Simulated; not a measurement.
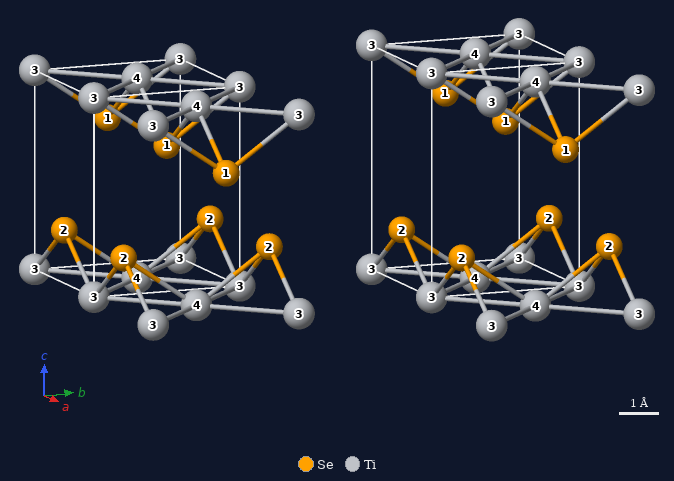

Two geometries of solid TiSe (set up in P4/nmm), drawn at one scale. One is the start of a relaxation, the other its converged end. The picture is a ball-and-stick view of the cell of the calculation, repeated 2 × 1 × 1 with one cell outlined, seen slightly off an axis.

All numbers below come from an electronic-structure code, Kohn-Sham DFT of a periodic cell, PBEsol, built-in PAW. (plane-wave cutoff 420 eV; k-point mesh 7 × 7 × 5; occupations fermi-dirac; smearing width 0.05 eV; no spin polarisation; cell and atoms relaxed; force threshold 0.01 eV/Å; at most 40 steps)

Q: Which of the two is the end point?

A: The left one is the relaxed one. The run lets cell and atoms move. Over 6 accepted moves (7 points after the start) the energy falls by 72.5 meV per cell of the calculation. Largest force component: 0.34 eV/Å at the start, 0.00024 eV/Å at the end. Pressure: −2.84 GPa at the start and 0.00 GPa at the end. At 1 point the geometry stayed and the basis and grid were re-selected for the new cell (energy shift of 1.1 meV per cell of the calculation at most each time). The largest moves relative to the cell, 0.14 Å, are those of Se1 and Se2. Se1 goes along −c. Ti stays in place. The drawn cell changes as follows: a = b 4.178 → 4.127 Å (−1.2 %), c 5.984 → 5.319 Å (−11.1 %); the volume changes by −13.3 %. Near-neighbour distances that change, for instance: Ti3–Ti4 2.955 → 2.918 Å, Se1–Ti3 2.533 → 2.503 Å. The space group stays P4/nmm (No. 129). Cost: 45 s on 2 threads of AMD EPYC 7R43 64-Core Processor (Zen 3), on a shared host, peak memory 0.5 GiB.

Limits of the set-up: without a dispersion correction the spacing of layers or molecules that only dispersion holds together is unreliable.
